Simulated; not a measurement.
## Electronic structure of Ti$_{3}$O$_{2}$ in real space

Input

```
crystal:
  lattice:
    - [2.5510662879, 1.4728588081, 4.9537952125]
    - [-2.5510662879, 1.4728588081, 4.9537952125]
    - [0.0, -2.9457176161, 4.9537952125]
  atoms:
    - { symbol: Ti, position: [0.91919994, 0.58080006, 0.25] }
    - { symbol: Ti, position: [0.58080006, 0.25, 0.91919994] }
    - { symbol: Ti, position: [0.25, 0.91919994, 0.58080006] }
    - { symbol: Ti, position: [0.75, 0.08080006, 0.41919994] }
    - { symbol: Ti, position: [0.41919994, 0.75, 0.08080006] }
    - { symbol: Ti, position: [0.08080006, 0.41919994, 0.75] }
    - { symbol: O, position: [0.83746095, 0.83746095, 0.83746095] }
    - { symbol: O, position: [0.66253905, 0.66253905, 0.66253905] }
    - { symbol: O, position: [0.33746095, 0.33746095, 0.33746095] }
    - { symbol: O, position: [0.16253905, 0.16253905, 0.16253905] }
basis:
  ecutwfc: 420
kpoints:
  mp_grid: { grid: [12, 12, 12] }
hamiltonian:
  xc: pbesol
scf:
  occupations: { method: gaussian, width: 0.1 }
output:
  forces: true
  stress: true
  eigenvalues: true
  write_density: true
  write_potential: true
  elf: true
  volumetric_format: npy
relax:
  adjacent_minimum: "off"
  f_tol: 0.005
  max_steps: 80
  cell: { stress_tol: 0.05 }
```

Command:

```sh
dft run input.yaml --threads 2 --pin off --max-ram 5120MiB --backend cpu --events-out ev --progress --plain --runs-dir out
```

Below, planes, directions and counts refer to the conventional cell (a = 5.06 Å, b = 5.06 Å, c = 14.71 Å, α = 90.00°, β = 90.00°, γ = 120.00°).

The fields are those of the run's last geometry, not of the input's.

Space group R-3c; a cell that goes back to a database of computed crystals (as listed there, or changed since), not necessarily the ambient phase; computed without spin polarisation.

Method: DFT PBEsol, scalar-relativistic, plane waves, PAW.

Core electrons are frozen (PAW), and the valence fields are smoothed inside the atomic spheres.

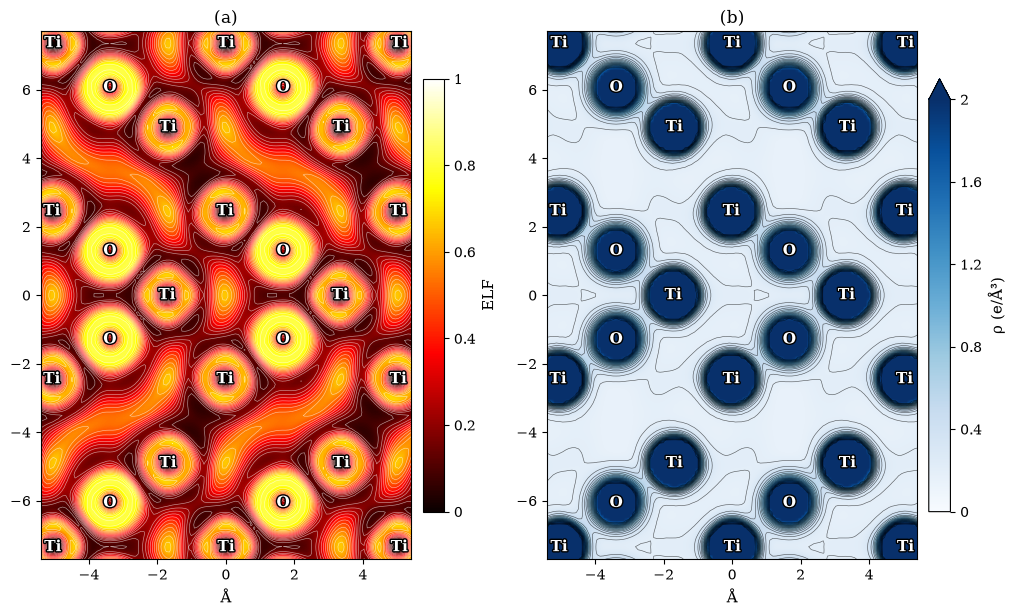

Figure 1. (a) electron localisation function; (b) valence pseudo-density on the (010) plane of the conventional cell.

Read the bonding off the picture.

Answer. The section cuts through Ti and O sites.
Ti–O (2.06 Å): ρ is about 0.52 e/Å³ halfway; the ELF peaks at about 0.85 in the valence shell of O, 0.6 Å from its nucleus, and is about 0.15 at the midpoint; no shared electron pair shows on this line.
Ti–O (2.11 Å): ρ is about 0.45 e/Å³ halfway; the ELF peaks at about 0.80 in the valence shell of O, 0.6 Å from its nucleus, and is about 0.10 at the midpoint; no localised pair shows between them.
Ti–Ti (2.96 Å): the density is about 0.17 e/Å³ at the midpoint; the ELF is about 0.10 at the midpoint: no localised pair shows between them.
Ti–Ti (2.98 Å): the density is about 0.19 e/Å³ at the midpoint; the ELF is about 0.20 at the midpoint (no localised pair shows between them).
Between the atoms the lowest density in this plane is 0.14 e/Å³.
The features right at Ti lie inside the PAW spheres, where the map follows smoothed inner orbitals and isn't to be read closely.

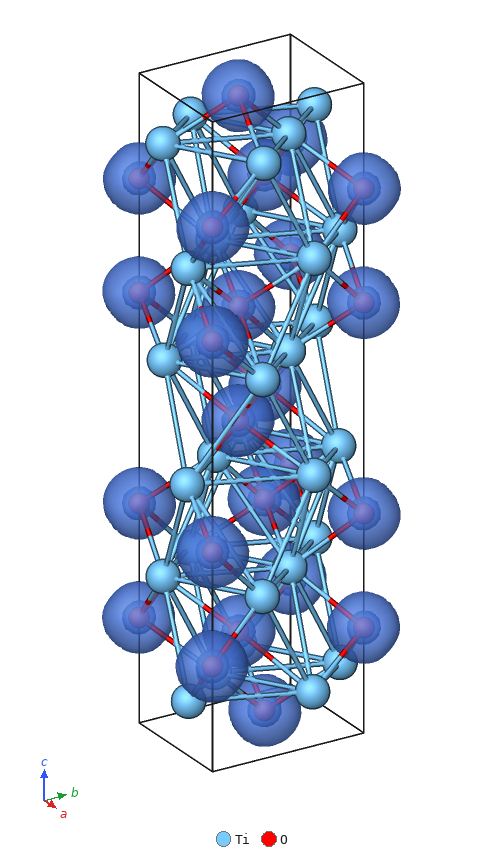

Figure 2. Isosurface of the ELF at 0.7 (blue), seen slightly off an axis. Core shells and regions of very low density are left out. Sticks mark near contacts.

What do the ELF domains correspond to?

Answer. At this value the surface marks out twelve regions wrapped around O (the valence shell of each), counted in one cell of 30 atoms. Regions shared between cells count once. Profiles from the grid: Ti–Ti (2.89 Å): the ELF is about 0.15 at the midpoint; no shared electron pair shows on this line.

Does the calculation make it a metal, or give it a gap?

Answer. It has no gap at the Fermi level in this calculation; for some compounds with open d or f shells that is a failure of the functional, or of the magnetic order tried, and not a property.

Cost: the PBEsol cell relaxation behind this (10 atoms in its input) took 4.6 min on 2 threads of Arm Neoverse V2, with a peak memory of 1.1 GiB. The host was shared, and the program was a development build.
